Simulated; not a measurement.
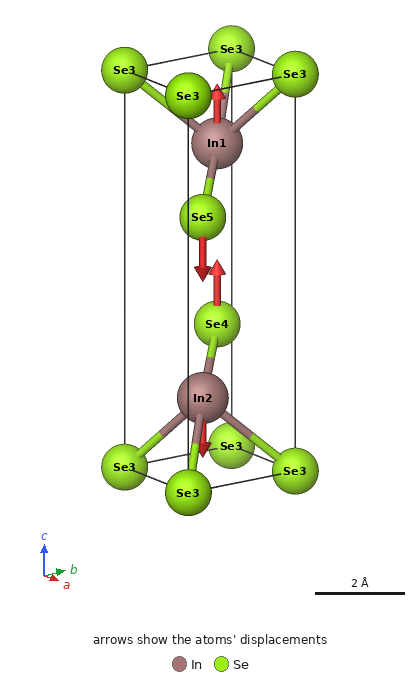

One vibrational mode of crystalline In2Se3 at the zone centre. The red arrows give the relative displacements of the atoms. Style: ball-and-stick. Shown: the conventional cell, slightly off an axis. Lengths and directions refer to the drawn axes.

All numbers below come from DFT LDA, scalar-relativistic, plane waves, PAW. (plane-wave cutoff 420 eV; k-point mesh 12 × 12 × 4; occupations fermi dirac; smearing width 0.15 eV; no spin polarisation)

The frequencies depend somewhat on the k-mesh and the smearing.

Describe the mode and give its frequency.

This is the A₁g mode at 5.81 THz, the highest optical level (1 lower level is imaginary, so the structure is unstable), Raman-active by symmetry. The Se (1a) atoms stay at rest; all motion is along c; atoms of one kind move against one another, with no net shift of any sublattice; the kinetic energy is shared as In 51 %, Se 49 %.

Limits of the set-up: without a dispersion correction the spacing of layers or molecules that only dispersion holds together is unreliable.

Time and hardware: the LDA phonon run behind this needed 9.3 min of wall time on 4 threads of Intel Xeon at 2.5 GHz (Skylake/Cascade Lake), with a peak memory of 4.7 GiB. The host was shared with other jobs. The program was a development build.
